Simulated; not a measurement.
```yaml
crystal:
  lattice:
    - [3.64253, 0.00000, 0.00000]
    - [0.00000, 3.64253, 0.00000]
    - [0.00000, 0.00000, 10.99069]
  atoms:
    - { symbol: Sn, position: [0.50000, 0.00000, 0.37223] }
    - { symbol: Sn, position: [0.00000, 0.50000, 0.62777] }
    - { symbol: Se, position: [0.50000, 0.00000, 0.61604] }
    - { symbol: Se, position: [0.00000, 0.50000, 0.38396] }
```

Space group P4/nmm; a structure from a database of computed crystals, not necessarily the ambient phase; changed on purpose from its base cell (strain -0.1500 x Voigt [1, 1, 0, 0, 0, 0], atoms carried along); not relaxed (largest force 1.8 eV/Å); computed pressure about 20 GPa in this cell.

Method: DFT PBE+D3(BJ), scalar-relativistic, plane waves, PAW.

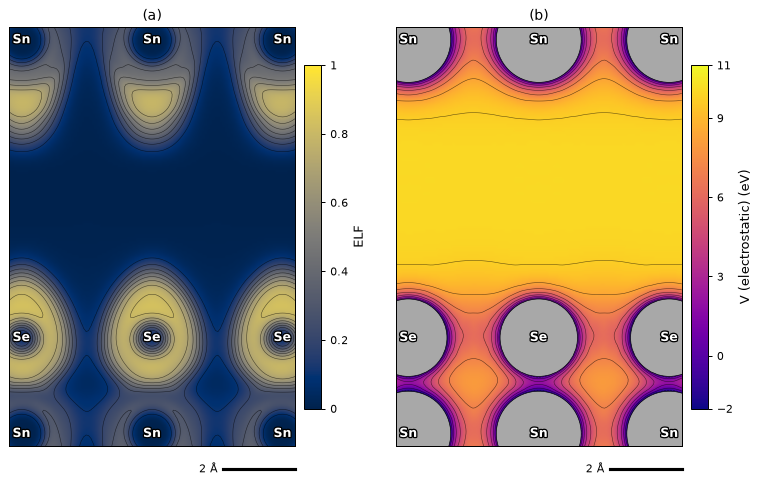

SnSe. (a) ELF; (b) electrostatic potential energy of an electron on the (010) plane of the conventional cell. Grey discs cover the atomic cores in the potential map.

In a PAW calculation such maps are meaningful between the atoms, not at the nuclei.

What do the fields say about this system?

Answer. Atoms in the plane: Sn and Se. Sn–Se (2.68 Å): the ELF is about 0.50 at the midpoint. Outside the cores the potential energy rises away from the atoms and is highest about 4.1 Å from the nearest atoms; its zero is arbitrary.

Cost: the PBE+D3(BJ) single point behind this (4 atoms in its input) took 6.1 s of wall time on one thread (processor not recorded). Launch command: `dft run input.yaml --threads 1 --pin off --max-ram 1228MiB --backend cpu --events-out ev --progress --plain --runs-dir out`. The program was a development build.
